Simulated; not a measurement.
Input file:

```
crystal:
  lattice:
    - [0.0, 3.5839039921, 3.5839039921]
    - [3.5839039921, 0.0, 3.5839039921]
    - [3.5839039921, 3.5839039921, 0.0]
  atoms:
    - { symbol: Zr, position: [0.5, 0.5, 0.5], spin: -0.8 }
    - { symbol: Zr, position: [0.75, 0.75, 0.75], spin: -0.8 }
    - { symbol: Fe, position: [0.125, 0.125, 0.125], spin: 2.76 }
    - { symbol: Fe, position: [0.625, 0.125, 0.125], spin: 2.76 }
    - { symbol: Fe, position: [0.125, 0.125, 0.625], spin: 2.76 }
    - { symbol: Fe, position: [0.125, 0.625, 0.125], spin: 2.76 }
basis:
  ecutwfc: 500
kpoints:
  mp_grid: { grid: [10, 10, 10] }
hamiltonian:
  xc: r2scan
scf:
  occupations: { method: gaussian, width: 0.1 }
output:
  forces: true
  stress: true
  eigenvalues: true
  populations: true
  write_density: true
  write_potential: true
  elf: true
  volumetric_format: npy
magnetization:
  spin_polarized: true
```

Run with:

```sh
dft run input.yaml --threads 1 --pin off --max-ram 2560MiB --backend cpu --events-out ev --progress --plain --runs-dir out
```

Below, planes, directions and counts refer to the conventional cell (a = 7.17 Å, b = 7.17 Å, c = 7.17 Å, α = 90.00°, β = 90.00°, γ = 90.00°).

Space group Fd-3m; changed on purpose from its base cell (volume × 1.03); computed pressure about −4 GPa in this cell; spin-polarised.

All numbers below come from DFT r2SCAN, scalar-relativistic, plane waves, PAW.

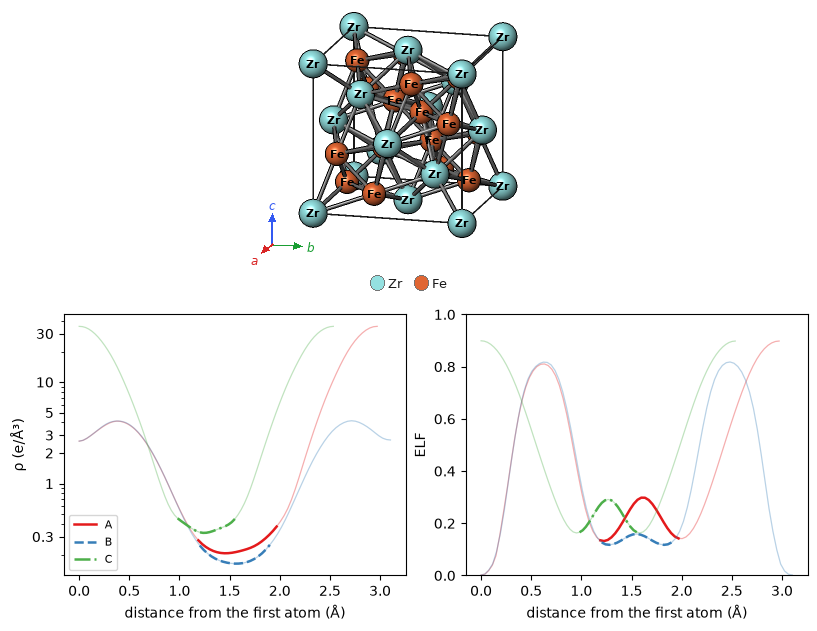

ZrFe2. Valence charge density (pseudo) and ELF along straight lines between neighbouring atoms. Thin, pale parts lie inside the atomic spheres. The structure is drawn too.

In a PAW calculation such maps are meaningful between the atoms, not at the nuclei.

> Which curve belongs to which contact (Fe–Fe, Zr–Fe and Zr–Zr)? The first atom named is at distance zero.

Curve A: Zr–Fe (2.97 Å): ρ at the midpoint is about 0.21 e/Å³; the ELF is about 0.25 at the midpoint (no localised pair shows between them). Curve B: Zr–Zr (3.10 Å): ρ at the midpoint is about 0.16 e/Å³; the ELF is about 0.15 at the midpoint; no localised pair shows between them. Curve C: Fe–Fe (2.53 Å): ρ is about 0.33 e/Å³ halfway; the ELF is about 0.30 at the midpoint: no shared electron pair shows on this line.

A run of the r2SCAN single point behind this (6 atoms in its input) needed 4.5 min on one thread of Intel Xeon at 2.5 GHz (Skylake/Cascade Lake), with a peak memory of 1 GiB. The host was shared, so the time is rough. The program was a development build.
